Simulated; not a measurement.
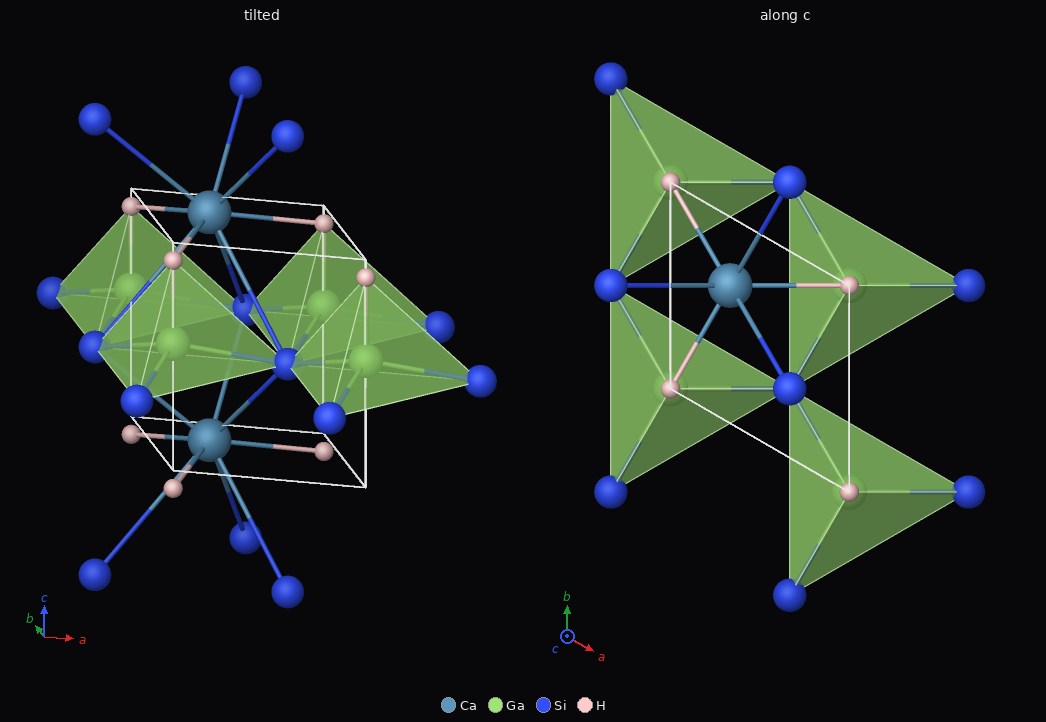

Drawn in the polyhedral manner and seen slightly off an axis and along the c axis. The edges of the conventional unit cell are marked. Some atoms of the next cells are drawn as well.

CaGaSiH, space group P3m1 (No. 156), a = 4.068 Å, b = 4.068 Å, c = 4.751 Å, α = 90.00°, β = 90.00°, γ = 120.00°. The cell started as a structure as deposited in the Crystallography Open Database. Earlier steps of the study may have refined or changed the cell and positions. It went into a calculation with the program.

This one geometry was computed with an electronic-structure code (DFT, plane waves, PAW) at six levels of theory: PBE with spin-orbit coupling, PBE0, PBE, HSE06, r2SCAN and LDA. It was relaxed beforehand with r2SCAN.

**Which level gives the highest pressure at this volume, and what does that say about its equilibrium volume?**

Highest: PBE with spin-orbit coupling (1.2 GPa) and PBE (1.2 GPa), which points to the largest equilibrium volume. Lowest, with the smallest volume: LDA (-3.5 GPa). Levels within 0.5 GPa of each other can't be told apart.

**How does the band gap change with the level of theory?**

LDA: a gap of 0.11 eV, indirect; PBE with spin-orbit coupling: a gap of 0.26 eV, indirect; PBE: a gap of 0.26 eV, indirect; r2SCAN: a gap of 0.49 eV, indirect; HSE06: a gap of 0.75 eV, indirect; PBE0: a gap of 1.36 eV, indirect.

**Collect the results in a table.**

| level | cutoff (eV) | k-mesh of the run's cell | gap (eV) | pressure (GPa) |
| --- | --- | --- | --- | --- |
| PBE with spin-orbit coupling | 420 | 12×12×6 | 0.26 | 1.2 |
| PBE0 | 420 | 6×6×4 | 1.36 | 0.5 |
| PBE | 420 | 12×12×6 | 0.26 | 1.2 |
| HSE06 | 420 | 6×6×4 | 0.75 | 0.6 |
| r2SCAN | 500 | 12×12×6 | 0.49 | 0.0 |
| LDA | 420 | 12×12×6 | 0.11 | -3.5 |

Gaps are taken on the k-mesh, the band path or extra points of each run.

Timing: 6 timed runs behind this (inputs of 4 atoms) took 15 s to 3 min of wall time each (median 58 s), on 2 threads of Arm Neoverse N1. For example: LDA single point, 15 s; PBE band structure, 18 s; r2SCAN single point, 39 s; HSE06 single point, 2.9 min; PBE0 single point, 3 min. Launch command: `dft run input.yaml --threads 2 --pin off --max-ram 2211MiB --backend cpu --events-out ev --progress --plain --runs-dir out`. Each time covers all that its run computed. The hosts were shared, so the times are rough. The program was a development build.
